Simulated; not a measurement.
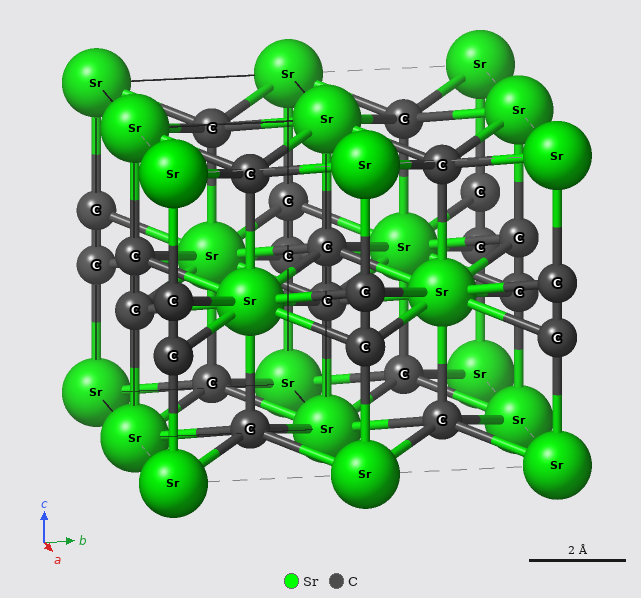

Ball-and-stick representation of a periodic structure, projected slightly off an axis. Solid lines give the conventional unit cell, repeated here 2×2×1 times.

It has the composition SrC2. It is body-centred tetragonal, space group I4/mmm (No. 139). The cell comprises 2 formula units: 2 Sr, 4 C. The coordination shell of Sr holds ten C at about 2.8 to 3.0 Å. Around each C lie five Sr and one C in a distorted octahedral arrangement (about 2.8 to 3.0 Å to Sr, 1.2 Å to C). The bonds build a three-dimensional framework.

Its origin is a structure as deposited in the Crystallography Open Database. The cell was then strained or its atoms displaced on purpose. It went into a calculation with the program.

At this level of theory the run's own cell isn't at rest (compressed, at 7 GPa and force components up to 7.9 eV/Å), so its distances can differ from those at equilibrium, the more so the softer the solid.

Time and hardware: the run behind this (3 atoms in its input) needed 1.8 min (wall time) on one thread of Arm Neoverse V1, with a peak memory of 2 GiB. The host was shared, so the time is rough. The program was a development build.
